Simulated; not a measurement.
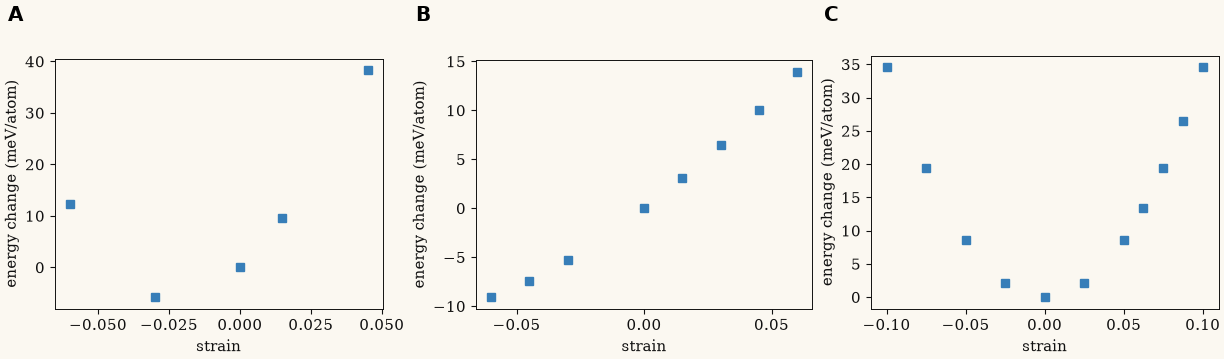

Each panel shows the energy change against strain for one of these solids: HgPd, P4/mmm (No. 123), 16.9 Å³/atom, strain pattern [0, 1, 0, 0, 0, 0]; Li, Im-3m (No. 229), 21.4 Å³/atom, strain pattern [1, 0, 0, 0, 0, 0]; MgS, F-43m (No. 216), 22.7 Å³/atom, strain pattern [0, 0, 0, 0, 0, 1].

How it was computed, with an electronic-structure code: homogeneous strain of a crystal along one Voigt pattern with engineering shear, fractional coordinates fixed, by plane-wave density functional theory with PAW datasets, free energies less that of the undisturbed cell, pressure positive in compression; scalar-relativistic. Level: LDA, no spin polarisation.

**Which panel belongs to which solid?**

A is HgPd (energy change from −5.81 meV/atom to 38.30 meV/atom); B is Li (energy change from −9.10 meV/atom to 13.96 meV/atom); C is MgS (energy change from 0.00 meV/atom to 34.58 meV/atom).

For HgPd, limits of the calculation: reference crystal is not relaxed.

For Li, limits of the calculation: reference crystal is not relaxed.

For MgS, limits of the calculation: reference crystal is not relaxed.

Run times: 20 of the runs behind this (LDA single point) took 2.5 to 41 s of wall time each (median 7.6 s), on one thread of Arm Neoverse N1. Launch command: `dft run input.yaml --threads 1 --pin off --max-ram 1228MiB --backend cpu --events-out ev --progress --plain --runs-dir out`. The hosts were shared with other jobs. The program was a development build.
